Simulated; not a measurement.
# Run report: Ti, band-structure calculation

- system: Ti (2 atoms in the cell)
- method: DFT with PBE, PAW plane waves, no spin polarisation

The structure derives from an entry of the Crystallography Open Database. Figures and captions count atoms from 1; the log counts them from 0 in places.

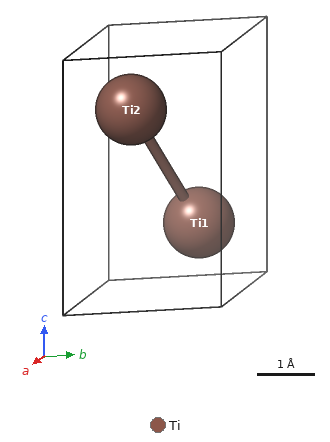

Fig. 1: The input geometry (ball-and-stick view of the cell of the calculation, seen slightly off an axis; atoms are numbered from 1 in the order of the input).

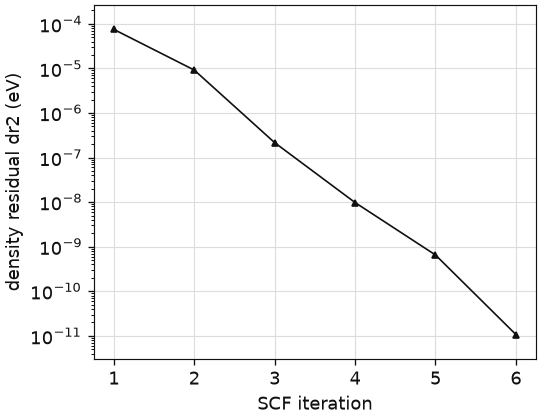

Fig. 2: Convergence of the self-consistent field: density residual dr2 against the SCF iteration. The residual falls at every step.

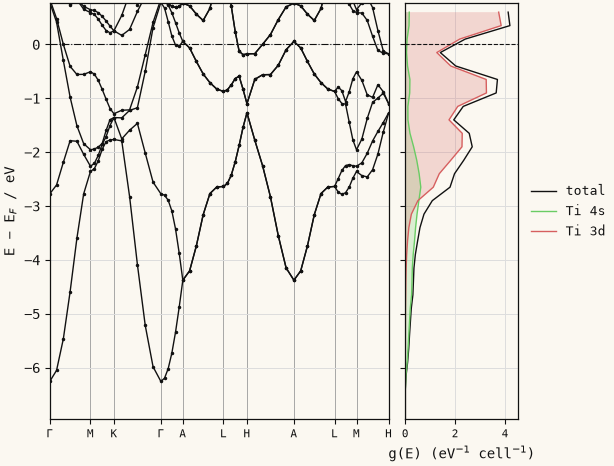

Fig. 3: Band structure along Γ–M–K–Γ–A–L–H–A–L–M–H and density of states (projected on Löwdin-orthogonalised atomic shells), with energies from the Fermi level. Bands cross the Fermi level: a metal at this level of theory.

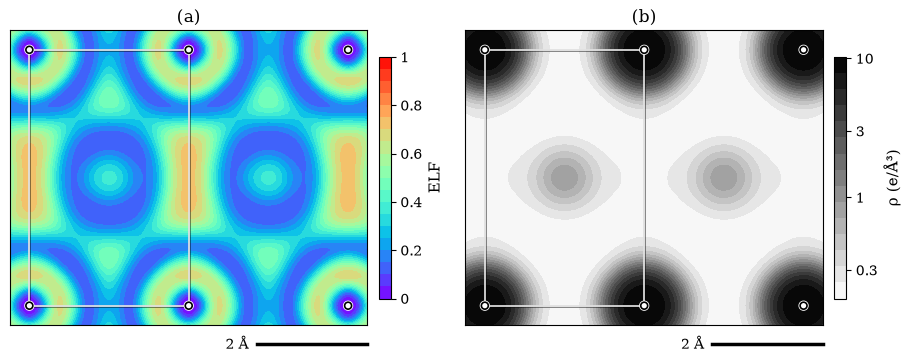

Fig. 4: (a) ELF; (b) valence charge density (pseudo) on the (100) plane of the conventional cell. Circles mark the nuclei in the plane (Ti). Atoms in the plane: Ti. Away from the nuclei the density in this plane falls to 0.19 e/Å³ at its lowest. The strong features right at Ti lie inside the PAW spheres (semicore, d or f shells) and say nothing about bonding. The plotted fields are those of the smooth pseudo-waves, so they aren't physical inside the PAW spheres.

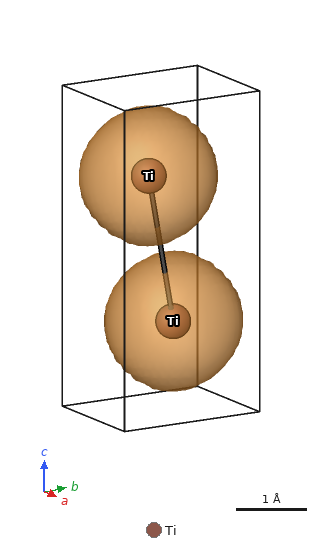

Fig. 5: Isosurface of the valence charge density (pseudo) at 0.4 e/Å³ (orange), seen slightly off an axis. Sticks mark near contacts. The outline is the cell set on symmetry axes. At this value the density breaks into separate islands; it holds about 75 % of the electrons treated as valence (semicore included). It is pinched off along the Ti–Ti (2.85 Å) contacts. On the grid the lowest density along these lines, outside the cores, is 0.2 e/Å³ (Ti–Ti, 2.85 Å).

The input and output of the run follow.

Input file:
```yaml
crystal:
  lattice:
    - [2.880506, 0.0, 0.0]
    - [-1.440253, 2.494596, 0.0]
    - [0.0, 0.0, 4.625124]
  atoms:
    - { symbol: Ti, position: [0.3333, 0.6667, 0.25] }
    - { symbol: Ti, position: [0.6666, 0.3333, 0.75] }
  symmetry: { tolerance: 0.0003 }
kpoints:
  mp_grid: { grid: [13, 13, 7], shift: [0, 0, 0] }
  band_path:
    path:
      - [0.0, 0.0, 0.0]
      - [0.49999965, 4.6e-07, 0.0]
      - [0.3333331, 0.33333403, 0.0]
      - [0.0, 0.0, 0.0]
      - [0.0, 0.0, 0.5]
      - [0.49999965, 4.6e-07, 0.5]
      - [0.3333331, 0.33333403, 0.5]
      - [0.0, 0.0, 0.5]
      - [0.49999965, 4.6e-07, 0.5]
      - [0.49999965, 4.6e-07, 0.0]
      - [0.3333331, 0.33333403, 0.5]
    npoints: 6
magnetization:
  spin_polarized: false
scf:
  occupations: { method: fermi_dirac }
  lower_state_search: "off"
  max_iter: 200
hamiltonian:
  pseudopotentials: { kind: paw }
  xc: pbe
basis:
  ecutwfc: 420
  fft_grid_basis: typed
output:
  forces: true
  stress: true
  eigenvalues: true
  bader: true
  populations: true
  elf: true
  write_potential: true
  volumetric_format: npy
  dos:
    e_range: [-12, 8]
    de: 0.05
    projected: { site_lists: { Ti: [Ti] } }
  write_density: true
checkpoint:
  read: saved_state
```

Launch command:
```bash
dft run input.yaml --threads 1 --pin off --max-ram 2560MiB --backend cpu --events-out ev --progress --plain --runs-dir out
```

The program's output:
```
Warning: the atoms were moved onto the symmetric positions of the space group found under crystal.symmetry.tolerance 3.0e-4 (fractional; no operation is sought that the atoms, as they stand in a round, miss by more than twice it, and no atom is moved by as much as it), and the run uses the moved positions. Before a round's move an operation carried an atom to 1.44e-4 Å from where it should land, the largest such distance. Atom 0 (counting from 0) moved farthest, by 1.66e-4 Å; the longest move in fractions of the cell, of whichever atom, is 0.24 of the tolerance, in 1 round. To run the atoms as typed, lower crystal.symmetry.tolerance until the operations that they miss are no longer found, or set crystal.symmetry.detect: false (a key that needs symmetry detection or time reversal refuses this as the deck is read). The positions used, in the order of the run's atom list: position: [0.3333333333333333, 0.6666666666666666, 0.25]; position: [0.6666666666666667, 0.3333333333333333, 0.75]; The lattice was moved too: crystal.lattice misses the space group found at crystal.symmetry.tolerance 3.0e-4 in a digit that the deck types, which is why this is a warning: making the lattice exact moves one of its numbers by a whole unit of that number's last typed decimal, or more. The operation that it misses by the most changes a squared length by the fraction 3.21e-6. The run uses the lattice that is a stretch of the typed one, with no rotation, onto the one that keeps every operation to a double's rounding (on a very oblique basis the stretch itself rounds by more); the deck's lattice vector that moved farthest moved by 2.67e-6 Å. To run the lattice as typed, set crystal.symmetry.tolerance under 3.21e-6, the least fraction by which an operation that the lattice misses changes a squared length (the same key also sets how far an atom may lie from its image, so lowering it can lose operations that the atoms keep only within it), or set crystal.symmetry.detect: false, as for the atoms. crystal.lattice made exact, in Å and degrees: [[2.880508672120603, 0.0, 0.0], [-1.4402543360603015, 2.4945936858778226, 0.0], [0.0, 0.0, 4.625124]]. Pasted over the deck's crystal.lattice, beside positions in fractional coordinates, it runs the same cell (given as lengths and angles, that cell in the form's own orientation, a rigid turn of the misfit's size from the one run here, for which a checkpoint.post_process_only pass over this run's state can be refused: where this run relaxes nothing, give such a pass this deck's own crystal.lattice, as typed; behind a relaxation, as crystal.lattice, the state's own cell, identity.cell in its checkpoint.json), and a matrix so pasted ends this notice, except on a very skew basis of the lattice, where the rounding of the pasted numbers themselves can read as a misfit: the cell is then moved again, and that move is told again. The lattice as run is in this notice's lattice.as_run_ang field (Run.prep()["deck_notices"] in Python, the deck_notice line of an events file, deck_notices of dft run --dry-run=json, or deck_notices in record.json in the deck's checkpoint.write directory).
Warning: checkpoint.read: basis.xc_grid differs: saved 1, current 2 (points along each axis for each point of the dense box; where the key is left out runs that use forces, runs that use the stress, dielectric runs by a finite field, finite-displacement phonons, runs of phonons.displacement_patterns under a GGA or a meta-GGA, phonons by method: dfpt, dielectric runs by the response, runs on support functions, runs on PAW files under a meta-GGA or a hybrid on one, runs at kind: all_electron or under a hybrid on a GGA, runs under a text's formulas of a gradient, and runs on PAW files that evaluate rPW86 or Becke's exchange or LYP's correlation can take a finer level, which can go by the root key accuracy; a number is taken as typed: the saved number, typed, holds this deck to the state's level, where the deck is accepted there); the SCF iterates at this deck's level from the saved density; a trajectory continued from that state goes on on another energy surface; basis.xc_grid: 1, typed and accepted, keeps it on the saved one
Engine: dft, x86_64-unknown-linux-gnu
Pseudopotentials: kind: paw
Pseudopotential: Ti, paw, valence charge 12, recommended cutoff 420 eV (normal), Ti.paw
Functional definition: PBE
  parameter kappa = 0.804
  parameter beta = 0.06672455060314922
  exchange = pbe_x(kappa = kappa, mu = beta*pi^2/3)
  correlation = pbe_c(beta = beta)
Crystal: 2 atoms, lattice volume = 33.235 Å³
Basis set: ecut = 420 eV, 639 PW (Γ), exchange–correlation on 40×40×64 points (8 copies of the dense FFT grid, shifted against one another)
Bands: 16, of which v1, the nominal top of the filled ones, is band 12 counted from 1 (11 counted from 0)
Symmetry: 24 space group operations
Space group: P63/mmc (ITA 194), of the structure as read, at distance tolerance 9.6e-4 Å
k-points: 84 of 1183
Non-local potential: Ti, projectors of the file, l = 0: 3, l = 1: 2, l = 2: 3, l = 3: 1
PAW form: soft (Blöchl's): semilocal exchange-correlation on the pseudo side does not see the compensation charge
PAW one-centre angular grid: Ti, 590 points (default); XC on 64 Gauss nodes
Initial density: read from a saved state, or passed on in memory by an earlier SCF of this step, an earlier step, the calling program or the single point that the run made first
Initial wavefunctions: pseudopotential atomic-orbital guess
Functional: x = pbe(κ = 0.804, μ = 0.2195149727645171), c = pbe(β = 0.06672455060314922)
iter 1 solved again at ethr=3.16e-7 eV; its pass at ethr=3.10e-3 eV (dr2=7.59e-5 eV) is discarded
SCF iter   1: F=—  HF=-4999.340899 eV  |F-HF|=—  |Δ(HF+E_count)|=         —  Δρ=8.87e-4  dr2=7.51e-5  ethr=3.16e-7  ⟨swp⟩=2.0  Hψ=8062  notcnv=0
preconditioner: auto → none  [metal: Δε(μ)=0.001 eV  Ē_g=2.941 eV  σ=0.100 eV  W_gap=0.00  n_scr=8 (ndim 8)  ℏωp=18.2 eV  f_vac=0.000  D(μ)=2.12/eV (n_scr^D=22)]
SCF iter   2: F=—  HF=-4999.340986 eV  |F-HF|=—  |Δ(HF+E_count)|=   8.72e-5  Δρ=3.92e-4  dr2=9.19e-6  ethr=3.13e-7  ⟨swp⟩=2.2  Hψ=1881  notcnv=0
SCF iter   3: F=—  HF=-4999.341021 eV  |F-HF|=—  |Δ(HF+E_count)|=   3.50e-5  Δρ=7.91e-5  dr2=2.16e-7  ethr=3.83e-8  ⟨swp⟩=2.2  Hψ=1671  notcnv=0
iter 4 did not close the SCF: its close was put off for the readings that it lacked (scf_convergence_deferred on its scf_iter line)
SCF iter   4: F=-4999.341023 eV  HF=-4999.341023 eV  |F-HF|=3.24e-8  |Δ(HF+E_count)|=   1.74e-6  Δρ=1.27e-5  dr2=9.79e-9  ethr=9.00e-10  ⟨swp⟩=3.0  Hψ=2380  notcnv=0
iter 5 did not close the SCF: its close was put off for the readings that it lacked (scf_convergence_deferred on its scf_iter line)
SCF iter   5: F=-4999.341023 eV  HF=-4999.341023 eV  |F-HF|=1.50e-9  |Δ(HF+E_count)|=   3.46e-8  Δρ=2.94e-6  dr2=6.52e-10  ethr=4.08e-11  ⟨swp⟩=2.0  Hψ=2197  notcnv=0
SCF iter   6: F=-4999.341023 eV  HF=-4999.341023 eV  |F-HF|=1.46e-11  |Δ(HF+E_count)|=   1.70e-9  Δρ=3.67e-7  dr2=1.07e-11  ethr=2.72e-12  ⟨swp⟩=2.7  Hψ=5649  notcnv=0
SCF 1 converged in 6 iterations: F = -4999.341023 eV  dr2 = 1.07e-11
  greatest PAW one-centre occupation: 0.999 electrons in one spin orbital (limit 2), on the Ti atom at site 1 (counted from 0), in its partial waves of l = 0
NSCF: frozen V_eff on 61 k-points
SCF converged after 6 iterations
Free energy (F): -4999.341023 eV
Harris-Foulkes:  -4999.341023 eV  (|F-HF|=1.46e-11)
Internal energy: -4999.267566 eV  (E = F + TS)
E sigma→0 (E₀):  -4999.304295 eV
Entropy (-TS):   -0.073457 eV (-36.728 meV/atom)
Fermi energy:    14.068569 eV
--- Per-component energies (eV) ---
  E_band       = -296.597579
  E_kinetic    = 547.225364
  E_local      = -1576.832855  (includes V_loc(G=0)·N_el)
  E_nonlocal   = 16.316900
  E_hartree    = 651.988209
  E_xc         = -195.717391
  E_vxc        = -244.937222  (∫ρ·V_xc dr)
  E_paw        = -2095.522917  (= ΣΔE_a)
  E_vpaw       = -342.346318  (= ΣTr[D̂ρ^β])
  E_aug_tail   = 0.000222  (compensation charges beyond the density's cutoff)
  E_ewald      = -2346.725098
  E_smearing   = -0.073457  (= −TS)
  E_closure    = 0.000000  (closes the sum)
  Σ components = -4999.341023   (vs F -4999.341023, Δ=0.00e0)
--- Forces (eV/Å), atoms counted from 1 ---
  atom   1  Ti     0.00000000     0.00000000     0.00000000
  atom   2  Ti     0.00000000    -0.00000000     0.00000000
  max |Σ_I F_I| component: 3.70e-17 eV/Å
--- Stress (GPa, compression-positive) ---
        6.136252       0.000000       0.000000
        0.000000       6.136252       0.000000
        0.000000       0.000000       4.654165
  P = ⅓ Tr σ = 5.6422 GPa (56.422 kbar)
--- Band table (eV; the first three rows and the last of 84) ---
  k-point 0: bands = ["-42.6349", "-42.4776", "-19.2789", "-18.5501", "-18.5501", "-18.4795", "-18.4426", "-18.4426", "7.8125", "11.2960", "14.8499", "14.9118", "14.9118", "14.9358", "15.4212", "15.4212"]
  k-point 1: bands = ["-42.6272", "-42.4855", "-19.2410", "-18.5448", "-18.5448", "-18.5209", "-18.4479", "-18.4479", "7.9882", "11.2115", "14.5717", "14.8387", "14.8437", "14.8437", "15.3315", "15.3315"]
  k-point 2: bands = ["-42.6056", "-42.5075", "-19.1337", "-18.6356", "-18.5300", "-18.5300", "-18.4629", "-18.4629", "8.4932", "10.8517", "14.1368", "14.5807", "14.7632", "14.7632", "15.1250", "15.1250"]
  k-point 83: bands = ["-42.4561", "-42.4527", "-19.0799", "-19.0738", "-18.8965", "-18.8439", "-18.6076", "-18.5957", "12.5420", "12.6087", "13.0903", "13.2208", "13.8568", "13.9674", "15.6853", "16.0364"]
--- Löwdin populations: 2 sites ---
  site symbol       q [e]
     0     Ti     11.8742
     1     Ti     11.8742
  spilling = 0.010484 (of n_electrons = 24.000000)
--- Bader charges: 2 sites ---
  site symbol  charge [e]  shift [e]
     0     Ti      0.0000     0.0000
     1     Ti      0.0000     0.0000
  estimated error of the sums over rays = 4.5e-4 e
```

Key numbers:

```json
{"quantity": "outcome", "value": "converged"}
{"quantity": "space group (tolerance 0.01 Å)", "value": "P6₃/mmc (194)"}
{"quantity": "electrons treated", "value": "24"}
{"quantity": "free energy", "value": "−4999.3410 eV"}
{"quantity": "Fermi energy", "value": "14.069 eV"}
{"quantity": "pressure", "value": "5.64 GPa"}
{"quantity": "electronic character", "value": "metal"}
{"quantity": "largest force (length of the vector)", "value": "under 0.001 eV/Å"}
{"quantity": "hardware", "value": "1 thread of an x86-64 CPU, shared host"}
{"quantity": "wall time", "value": "7.1 s"}
{"quantity": "peak memory", "value": "0.39 GiB"}
```

Notes:

The program warns: the structure was made exactly symmetric. The cell is under a pressure of 5.6 GPa at this level, so it is not at its volume of zero pressure.
